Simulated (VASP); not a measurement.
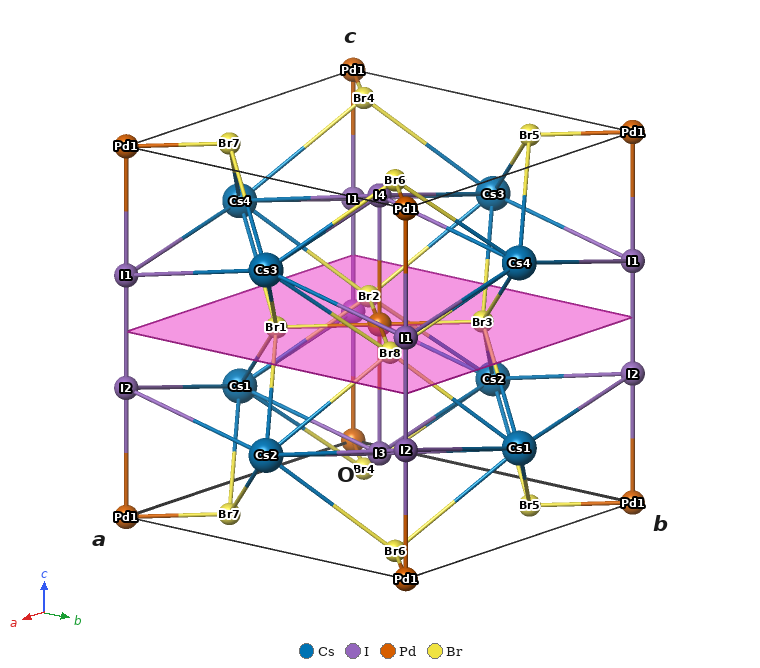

For Cs2PdI2Br4, an entry of the Crystallography Open Database, as set up for an electronic-structure calculation: the shaded plane is a symmetry element of the crystal. All values are computed from the atomic coordinates in the standard setting (tolerance 0.002 Å).

a = 8.490 Å, b = 8.490 Å, c = 9.085 Å, α = 90.00°, β = 90.00°, γ = 90.00°.

| atom | x | y | z |
| --- | --- | --- | --- |
| Cs1 | 0.5000 | 0.0000 | 0.2500 |
| Cs2 | 0.0000 | 0.5000 | 0.2500 |
| I1 | 0.0000 | 0.0000 | 0.6518 |
| I2 | 0.0000 | 0.0000 | 0.3481 |
| Pd1 | 0.0000 | 0.0000 | 0.0000 |
| Br1 | 0.7036 | 0.2964 | 0.5000 |
| Br2 | 0.2964 | 0.2964 | 0.5000 |
| Br3 | 0.2964 | 0.7036 | 0.5000 |
| Br4 | 0.2036 | 0.2036 | 0.0000 |
| Cs3 | 0.0000 | 0.5000 | 0.7500 |
| Cs4 | 0.5000 | 0.0000 | 0.7500 |
| I3 | 0.5000 | 0.5000 | 0.1519 |
| I4 | 0.5000 | 0.5000 | 0.8482 |
| Pd2 | 0.5000 | 0.5000 | 0.5000 |
| Br5 | 0.2036 | 0.7964 | 0.0000 |
| Br6 | 0.7964 | 0.7964 | 0.0000 |
| Br7 | 0.7964 | 0.2036 | 0.0000 |
| Br8 | 0.7036 | 0.7036 | 0.5000 |

> Is it a mirror or a glide plane, and what is the operation?

It is a mirror plane, parallel to (0 0 1), through (1/2, 1/2, 1/2): x, y, z → x, y, −z+1.

> Onto which atom does it carry each atom (up to whole multiples of a, b and c)?

Cs1 → Cs4, Cs2 → Cs3, I1 → I2, I2 → I1, Pd1 → Pd1, Br1 → Br1, Br2 → Br2, Br3 → Br3, Br4 → Br4, Cs3 → Cs2, Cs4 → Cs1, I3 → I4, I4 → I3, Pd2 → Pd2, Br5 → Br5, Br6 → Br6, Br7 → Br7, Br8 → Br8.

> What is the crystal's space group?

I4/mmm (No. 139).

The PBE single point behind this (9 atoms in its input) took 4.1 min of wall time on one MPI rank of Intel Xeon Platinum 8488C (Sapphire Rapids). Launch command: `mpirun -np 1 vasp_std > vasp.out`. The host was shared with other jobs, which can slow a run.
